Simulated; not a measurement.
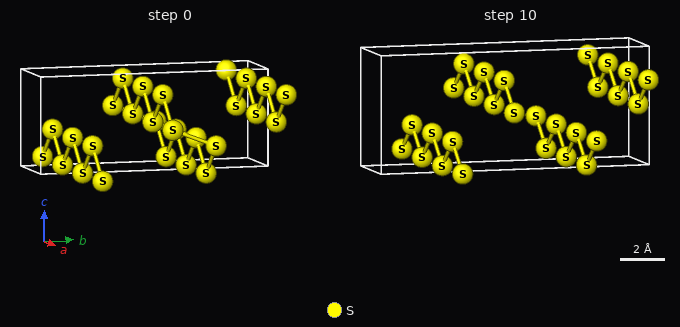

The structure of a crystal of S (a generated structure, set up in Cmce) (coarse preliminary run) before (left) and after (right) a relaxation, at one scale.

A ball-and-stick model of the conventional cell (2 times the calculation's cell), repeated 3 × 1 × 1 with one cell outlined, seen slightly off an axis. Lengths and directions refer to the drawn axes.

Case: P → S on all its sites, cell and atoms relaxed.

Computed with DFT r2SCAN, scalar-relativistic, plane waves, PAW. (plane-wave cutoff 500 eV; k-point mesh 6 × 6 × 4; occupations gaussian; smearing width 0.1 eV; no spin polarisation; cell and atoms relaxed; force threshold 0.05 eV/Å; at most 60 steps)

Describe what moved and what it gained.

The largest moves relative to the cell, 0.78 Å, are those of S atoms. Cell: a 3.260 → 3.290 Å (+0.9 %), b 10.886 → 12.849 Å (+18.0 %), c 4.500 → 5.487 Å (+21.9 %). Volume +45.2 %. Among the contacts that change: S–S 2.225 → 4.197 Å, S–S 2.184 → 2.102 Å. Near contacts open: S–S (2.22 → 4.20 Å). Among the angles between lasting bonds that change: S–S–S 96.5° → 103.0°. The space group stays Cmce (No. 64). After 9 accepted moves (10 points after the start) the energy has fallen by 3.236 eV per cell of the calculation. The largest force component goes from 1.6 to 0.013 eV/Å. The pressure goes from 10.62 to −0.05 GPa. The SCF was repeated once at an unchanged geometry on a basis and grid sized afresh for the cell, which shifted the energy by 5.7 meV per cell of the calculation at most. Cost: 49 s on 1 thread of Intel(R) Xeon(R) 6975P-C (Granite Rapids), with other jobs on the host, peak memory 0.96 GiB.
